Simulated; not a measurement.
Consider NaVS$_{2}$.

Space group R-3m; spin-polarised. Net moment 2.0 μB in the 4-atom cell of the calculation; other magnetic orders weren't tried. The cell comes from a database of computed structures, not from a measurement.

```
CELL_PARAMETERS angstrom
3.59860 0.00000 0.00000
-1.79930 3.11648 0.00000
0.00000 0.00000 19.38316
ATOMIC_POSITIONS crystal
Na 0.66667 0.33333 0.83333
Na 0.00000 0.00000 0.50000
Na 0.33333 0.66667 0.16667
V 0.66667 0.33333 0.33333
V 0.33333 0.66667 0.66667
V 0.00000 0.00000 0.00000
S 0.66667 0.33333 0.59771
S 0.33333 0.66667 0.93105
S 0.00000 0.00000 0.26438
S 0.00000 0.00000 0.73562
S 0.66667 0.33333 0.06895
S 0.33333 0.66667 0.40229
```

Computed with DFT PBE, scalar-relativistic, plane waves, PAW.

Which states lie at the band edges, or at the Fermi level if it is a metal?

Only one spin has states at and just above the Fermi level: the calculation gives a half-metallic state. The states at the Fermi level: V 3d (85 %) and S 3p (15 %) by Löwdin projection on a minimal orbital set; in space V about 75 %, S about 25 % and Na little.

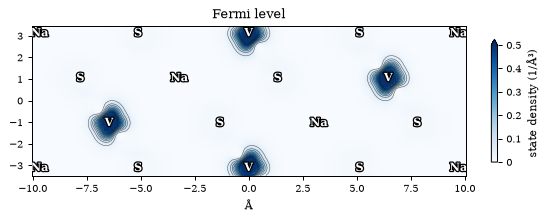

Computed densities of these states (window −0.25 to +0.25 eV about the Fermi level) on the (110) plane of the conventional cell.

In a PAW calculation such maps are meaningful between the atoms, not at the nuclei.

The run took 85 s on 2 threads of Intel(R) Xeon(R) Processor @ 2.50GHz (Skylake/Cascade Lake), on a shared host, peak memory 0.81 GiB.
